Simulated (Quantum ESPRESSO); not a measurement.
Run report: PtSe2, band-structure run (part 1 of 2)

System: PtSe2 (P-3m1, 3 atoms in the cell).
Method: Kohn-Sham DFT of a periodic cell, PBEsol, GBRV 1.5 PBEsol, no spin polarisation (Quantum ESPRESSO 7.5).

The structure derives from an entry of the Crystallography Open Database.

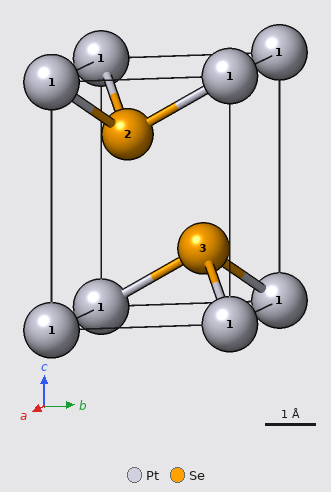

Fig. 1: The structure as given in the input (ball-and-stick view of the cell of the calculation, seen slightly off an axis; atoms are numbered from 1 in the order of the input). Near neighbours in the crystal (not all of them lie inside the picture): Pt has 6 Se at 2.49 Å; Se has 3 Pt at 2.49 Å.

## Summary

- outcome: converged
- space group (tolerance 0.01 Å): P-3m1 (164)
- electrons treated: 28
- free energy: −4044.3022 eV
- Fermi energy of the self-consistent step: 11.110 eV
- gap on the k-point mesh: none (metallic)
- pressure: 1.81 GPa
- largest force (length of the vector): 0.332 eV/Å
- hardware: 2 threads of Intel Xeon @ 2.90GHz (Ice Lake), 192 GiB of memory available, shared host
- wall time: 47 s (CPU time 92 s)
- peak memory: 0.3 GiB

Notes on the run: negative rho. Spin–orbit coupling is left out, which matters for Pt.

## The input
```
&CONTROL
  calculation = 'scf'
  prefix = 'pwscf'
  outdir = './tmp'
  pseudo_dir = './pseudo'
  tprnfor = .true.
  tstress = .true.
  disk_io = 'low'
/
&SYSTEM
  ibrav = 0
  celldm(1) = 8
  nat = 3
  ntyp = 2
  ecutwfc = 45
  ecutrho = 360
  nbnd = 21
  occupations = 'smearing'
  smearing = 'fd'
  degauss = 0.00367493
/
&ELECTRONS
  conv_thr = 6d-10
  electron_maxstep = 120
  mixing_beta = 0.5
/
ATOMIC_SPECIES
Pt   195.0840 pt_pbesol_v1.4.uspp.F.UPF
Se    78.9710 se_pbesol_v1.uspp.F.UPF
CELL_PARAMETERS alat
  0.8796675110133   0.0000000000000   0.0000000000000
 -0.4398337555066   0.7618144114229   0.0000000000000
  0.0000000000000   0.0000000000000   1.1957242053570
ATOMIC_POSITIONS crystal
Pt     0.0000000000    0.0000000000    0.0000000000
Se     0.6666666667    0.3333333333    0.7500000000
Se     0.3333333333    0.6666666667    0.2500000000
K_POINTS automatic
8 8 5 0 0 0
```

## File bands.in
```
&CONTROL
  calculation = 'bands'
  prefix = 'pwscf'
  outdir = './tmp'
  pseudo_dir = './pseudo'
  disk_io = 'low'
  verbosity = 'high'
/
&SYSTEM
  ibrav = 0
  celldm(1) = 8
  nat = 3
  ntyp = 2
  ecutwfc = 45
  ecutrho = 360
  nbnd = 21
  occupations = 'smearing'
  smearing = 'fd'
  degauss = 0.00367493
/
&ELECTRONS
  conv_thr = 1d-08
  electron_maxstep = 120
  mixing_beta = 0.5
  diago_full_acc = .true.
  startingwfc = 'random'
/
ATOMIC_SPECIES
Pt   195.0840 pt_pbesol_v1.4.uspp.F.UPF
Se    78.9710 se_pbesol_v1.uspp.F.UPF
CELL_PARAMETERS alat
  0.8796675110133   0.0000000000000   0.0000000000000
 -0.4398337555066   0.7618144114229   0.0000000000000
  0.0000000000000   0.0000000000000   1.1957242053570
ATOMIC_POSITIONS crystal
Pt     0.0000000000    0.0000000000    0.0000000000
Se     0.6666666667    0.3333333333    0.7500000000
Se     0.3333333333    0.6666666667    0.2500000000
K_POINTS crystal
60
 0.0000000000  0.0000000000  0.0000000000 1
 0.0714285714  0.0000000000  0.0000000000 1
 0.1428571429  0.0000000000  0.0000000000 1
 0.2142857143  0.0000000000  0.0000000000 1
 0.2857142857  0.0000000000  0.0000000000 1
 0.3571428571  0.0000000000  0.0000000000 1
 0.4285714286  0.0000000000  0.0000000000 1
 0.5000000000  0.0000000000  0.0000000000 1
 0.4583333333  0.0833333333  0.0000000000 1
 0.4166666667  0.1666666667  0.0000000000 1
 0.3750000000  0.2500000000  0.0000000000 1
 0.3333333333  0.3333333333  0.0000000000 1
 0.2962962963  0.2962962963  0.0000000000 1
 0.2592592593  0.2592592593  0.0000000000 1
 0.2222222222  0.2222222222  0.0000000000 1
 0.1851851852  0.1851851852  0.0000000000 1
 0.1481481481  0.1481481481  0.0000000000 1
 0.1111111111  0.1111111111  0.0000000000 1
 0.0740740741  0.0740740741  0.0000000000 1
 0.0370370370  0.0370370370  0.0000000000 1
 0.0000000000  0.0000000000  0.0000000000 1
 0.0000000000  0.0000000000  0.1250000000 1
 0.0000000000  0.0000000000  0.2500000000 1
 0.0000000000  0.0000000000  0.3750000000 1
 0.0000000000  0.0000000000  0.5000000000 1
 0.0625000000  0.0000000000  0.5000000000 1
 0.1250000000  0.0000000000  0.5000000000 1
 0.1875000000  0.0000000000  0.5000000000 1
 0.2500000000  0.0000000000  0.5000000000 1
 0.3125000000  0.0000000000  0.5000000000 1
 0.3750000000  0.0000000000  0.5000000000 1
 0.4375000000  0.0000000000  0.5000000000 1
 0.5000000000  0.0000000000  0.5000000000 1
 0.4583333333  0.0833333333  0.5000000000 1
 0.4166666667  0.1666666667  0.5000000000 1
 0.3750000000  0.2500000000  0.5000000000 1
 0.3333333333  0.3333333333  0.5000000000 1
 0.3000000000  0.3000000000  0.5000000000 1
 0.2666666667  0.2666666667  0.5000000000 1
 0.2333333333  0.2333333333  0.5000000000 1
 0.2000000000  0.2000000000  0.5000000000 1
 0.1666666667  0.1666666667  0.5000000000 1
 0.1333333333  0.1333333333  0.5000000000 1
 0.1000000000  0.1000000000  0.5000000000 1
 0.0666666667  0.0666666667  0.5000000000 1
 0.0333333333  0.0333333333  0.5000000000 1
 0.0000000000  0.0000000000  0.5000000000 1
 0.5000000000  0.0000000000  0.5000000000 1
 0.5000000000  0.0000000000  0.4166666667 1
 0.5000000000  0.0000000000  0.3333333333 1
 0.5000000000  0.0000000000  0.2500000000 1
 0.5000000000  0.0000000000  0.1666666667 1
 0.5000000000  0.0000000000  0.0833333333 1
 0.5000000000  0.0000000000  0.0000000000 1
 0.3333333333  0.3333333333  0.0000000000 1
 0.3333333333  0.3333333333  0.1000000000 1
 0.3333333333  0.3333333333  0.2000000000 1
 0.3333333333  0.3333333333  0.3000000000 1
 0.3333333333  0.3333333333  0.4000000000 1
 0.3333333333  0.3333333333  0.5000000000 1
```

Launch command:
```bash
OMP_NUM_THREADS=1 mpirun -n 2 pw.x -nk 2 -in pw.in > pw.out
OMP_NUM_THREADS=1 mpirun -n 2 pw.x -nk 2 -in bands.in > bands.out
```

## Output
```
This program is part of the open-source Quantum ESPRESSO suite
     for quantum simulation of materials; please cite
         "P. Giannozzi et al., J. Phys.:Condens. Matter 21 395502 (2009);
         "P. Giannozzi et al., J. Phys.:Condens. Matter 29 465901 (2017);
         "P. Giannozzi et al., J. Chem. Phys. 152 154105 (2020);
          URL
     in publications or presentations arising from this work. More details at

     Message from routine setup:
     using ibrav=0 with symmetry is DISCOURAGED, use correct ibrav instead

     K-points division:     npool     =       2
     Subspace diagonalization in iterative solution of the eigenvalue problem:
     a serial algorithm will be used

     G-vector sticks info
     --------------------
     sticks:   dense  smooth     PW     G-vecs:    dense   smooth      PW
     Sum        1237     613    187                47337    16625    2693

     Using Slab Decomposition

     bravais-lattice index     =            0
     lattice parameter (alat)  =       8.0000  a.u.
     unit-cell volume          =     410.2690 (a.u.)^3
     number of atoms/cell      =            3
     number of atomic types    =            2
     number of electrons       =        28.00
     number of Kohn-Sham states=           21
     kinetic-energy cutoff     =      45.0000  Ry
     charge density cutoff     =     360.0000  Ry
     scf convergence threshold =      6.0E-10
     mixing beta               =       0.5000
     number of iterations used =            8  plain     mixing
     Exchange-correlation= SLA  PW   PSX  PSC
                           (   1   4  10   8   0   0   0)

     celldm(1)=   8.000000  celldm(2)=   0.000000  celldm(3)=   0.000000
     celldm(4)=   0.000000  celldm(5)=   0.000000  celldm(6)=   0.000000

     crystal axes: (cart. coord. in units of alat)
               a(1) = (   0.879668   0.000000   0.000000 )
               a(2) = (  -0.439834   0.761814   0.000000 )
               a(3) = (   0.000000   0.000000   1.195724 )

     reciprocal axes: (cart. coord. in units 2 pi/alat)
               b(1) = (  1.136793  0.656328 -0.000000 )
               b(2) = (  0.000000  1.312656  0.000000 )
               b(3) = (  0.000000 -0.000000  0.836313 )

     PseudoPot. # 1 for Pt read from file:
     pt_pbesol_v1.4.uspp.F.UPF
     Pseudo is Ultrasoft + core correction, Zval = 16.0
     Generated by new atomic code, or converted to UPF format
     Using radial grid of  985 points,  6 beta functions with:
                l(1) =   0
                l(2) =   0
                l(3) =   1
                l(4) =   1
                l(5) =   2
                l(6) =   2
     Q(r) pseudized with  8 coefficients,  rinner =    1.300   1.300   1.300
                                                       1.300   1.300

     PseudoPot. # 2 for Se read from file:
     se_pbesol_v1.uspp.F.UPF
     Pseudo is Ultrasoft + core correction, Zval =  6.0
     Generated by new atomic code, or converted to UPF format
     Using radial grid of  877 points,  6 beta functions with:
                l(1) =   0
                l(2) =   0
                l(3) =   1
                l(4) =   1
                l(5) =   2
                l(6) =   2
     Q(r) pseudized with  8 coefficients,  rinner =    1.300   1.300   1.300
                                                       1.300   1.300

     atomic species   valence    mass     pseudopotential
     Pt               16.00   195.08400     Pt( 1.00)
     Se                6.00    78.97100     Se( 1.00)

     12 Sym. Ops., with inversion, found

   Cartesian axes

     site n.     atom                  positions (alat units)
         1        Pt     tau(   1) = (   0.0000000   0.0000000   0.0000000  )
         2        Se     tau(   2) = (   0.4398338   0.2539381   0.8967932  )
         3        Se     tau(   3) = (  -0.0000000   0.5078763   0.2989311  )

     number of k points=    40  Fermi-Dirac smearing, width (Ry)=  0.0037
                       cart. coord. in units 2pi/alat
        k(    1) = (   0.0000000   0.0000000   0.0000000), wk =   0.0062500
        k(    2) = (   0.0000000   0.0000000   0.1672627), wk =   0.0125000
        k(    3) = (   0.0000000   0.0000000   0.3345253), wk =   0.0125000
        k(    4) = (   0.0000000   0.1640820   0.0000000), wk =   0.0375000
        k(    5) = (   0.0000000   0.1640820   0.1672627), wk =   0.0375000
        k(    6) = (   0.0000000   0.1640820   0.3345253), wk =   0.0375000
        k(    7) = (   0.0000000   0.3281639   0.0000000), wk =   0.0375000
        k(    8) = (   0.0000000   0.3281639   0.1672627), wk =   0.0375000
        k(    9) = (   0.0000000   0.3281639   0.3345253), wk =   0.0375000
        k(   10) = (   0.0000000   0.4922459   0.0000000), wk =   0.0375000
        k(   11) = (   0.0000000   0.4922459   0.1672627), wk =   0.0375000
        k(   12) = (   0.0000000   0.4922459   0.3345253), wk =   0.0375000
        k(   13) = (   0.0000000  -0.6563278   0.0000000), wk =   0.0187500
        k(   14) = (   0.0000000  -0.6563278   0.1672627), wk =   0.0375000
        k(   15) = (   0.0000000  -0.6563278   0.3345253), wk =   0.0375000
        k(   16) = (   0.1420991   0.2461229   0.0000000), wk =   0.0375000
        k(   17) = (   0.1420991   0.2461229   0.1672627), wk =   0.0750000
        k(   18) = (   0.1420991   0.2461229   0.3345253), wk =   0.0750000
        k(   19) = (   0.1420991   0.4102049   0.0000000), wk =   0.0750000
        k(   20) = (   0.1420991   0.4102049   0.1672627), wk =   0.0750000
        k(   21) = (   0.1420991   0.4102049   0.3345253), wk =   0.0750000
        k(   22) = (   0.1420991   0.5742869   0.0000000), wk =   0.0750000
        k(   23) = (   0.1420991   0.5742869   0.1672627), wk =   0.0750000
        k(   24) = (   0.1420991   0.5742869   0.3345253), wk =   0.0750000
        k(   25) = (   0.2841983   0.4922459   0.0000000), wk =   0.0375000
        k(   26) = (   0.2841983   0.4922459   0.1672627), wk =   0.0750000
        k(   27) = (   0.2841983   0.4922459   0.3345253), wk =   0.0750000
        k(   28) = (   0.2841983   0.6563278   0.0000000), wk =   0.0375000
        k(   29) = (   0.2841983   0.6563278   0.1672627), wk =   0.0750000
        k(   30) = (   0.2841983   0.6563278   0.3345253), wk =   0.0750000
        k(   31) = (   0.0000000   0.1640820  -0.1672627), wk =   0.0375000
        k(   32) = (   0.0000000   0.1640820  -0.3345253), wk =   0.0375000
        k(   33) = (   0.0000000   0.3281639  -0.1672627), wk =   0.0375000
        k(   34) = (   0.0000000   0.3281639  -0.3345253), wk =   0.0375000
        k(   35) = (   0.0000000   0.4922459  -0.1672627), wk =   0.0375000
        k(   36) = (   0.0000000   0.4922459  -0.3345253), wk =   0.0375000
        k(   37) = (  -0.1420991   0.4102049  -0.1672627), wk =   0.0750000
        k(   38) = (  -0.1420991   0.4102049  -0.3345253), wk =   0.0750000
        k(   39) = (  -0.1420991   0.5742869  -0.1672627), wk =   0.0750000
        k(   40) = (  -0.1420991   0.5742869  -0.3345253), wk =   0.0750000

     Dense  grid:    47337 G-vectors     FFT dimensions: (  45,  45,  60)

     Smooth grid:    16625 G-vectors     FFT dimensions: (  32,  32,  45)

     Initial potential from superposition of free atoms

     starting charge      27.4999, renormalised to      28.0000

     negative rho (up, down):  1.832E-01 0.000E+00
     Starting wfcs are   20 randomized atomic wfcs +    1 random wfcs

     Self-consistent Calculation

     iteration #  1     ecut=    45.00 Ry     beta= 0.50
     Davidson diagonalization with overlap
     ethr =  1.00E-02,  avg # of iterations =  5.0

     negative rho (up, down):  1.692E-01 0.000E+00

     total energy              =    -296.24446895 Ry
     estimated scf accuracy    <       2.09215923 Ry

     iteration #  2     ecut=    45.00 Ry     beta= 0.50
     Davidson diagonalization with overlap
     ethr =  7.47E-03,  avg # of iterations =  2.0

     negative rho (up, down):  1.731E-01 0.000E+00

     total energy              =    -296.88617648 Ry
     estimated scf accuracy    <       2.79868160 Ry

     iteration #  3     ecut=    45.00 Ry     beta= 0.50
     Davidson diagonalization with overlap
     ethr =  7.47E-03,  avg # of iterations =  1.9

     negative rho (up, down):  1.720E-01 0.000E+00

     total energy              =    -297.24347793 Ry
     estimated scf accuracy    <       0.03056234 Ry

     iteration #  4     ecut=    45.00 Ry     beta= 0.50
     Davidson diagonalization with overlap
     ethr =  1.09E-04,  avg # of iterations =  3.2

     negative rho (up, down):  1.714E-01 0.000E+00

     total energy              =    -297.25040177 Ry
     estimated scf accuracy    <       0.00295849 Ry

     iteration #  5     ecut=    45.00 Ry     beta= 0.50
     Davidson diagonalization with overlap
     ethr =  1.06E-05,  avg # of iterations =  3.8

     negative rho (up, down):  1.715E-01 0.000E+00

     total energy              =    -297.25065811 Ry
     estimated scf accuracy    <       0.00005944 Ry

     iteration #  6     ecut=    45.00 Ry     beta= 0.50
     Davidson diagonalization with overlap
     ethr =  2.12E-07,  avg # of iterations =  5.8

     negative rho (up, down):  1.715E-01 0.000E+00

     total energy              =    -297.25072531 Ry
     estimated scf accuracy    <       0.00001195 Ry

     iteration #  7     ecut=    45.00 Ry     beta= 0.50
     Davidson diagonalization with overlap
     ethr =  4.27E-08,  avg # of iterations =  2.1

     negative rho (up, down):  1.715E-01 0.000E+00

     total energy              =    -297.25072805 Ry
     estimated scf accuracy    <       0.00000168 Ry

     iteration #  8     ecut=    45.00 Ry     beta= 0.50
     Davidson diagonalization with overlap
     ethr =  6.00E-09,  avg # of iterations =  3.0

     negative rho (up, down):  1.715E-01 0.000E+00

     total energy              =    -297.25072860 Ry
     estimated scf accuracy    <       0.00000011 Ry

     iteration #  9     ecut=    45.00 Ry     beta= 0.50
     Davidson diagonalization with overlap
     ethr =  3.92E-10,  avg # of iterations =  4.2

     negative rho (up, down):  1.715E-01 0.000E+00

     total energy              =    -297.25072866 Ry
     estimated scf accuracy    <       0.00000001 Ry

     iteration # 10     ecut=    45.00 Ry     beta= 0.50
     Davidson diagonalization with overlap
     ethr =  4.42E-11,  avg # of iterations =  3.2

     negative rho (up, down):  1.715E-01 0.000E+00

     End of self-consistent calculation
```
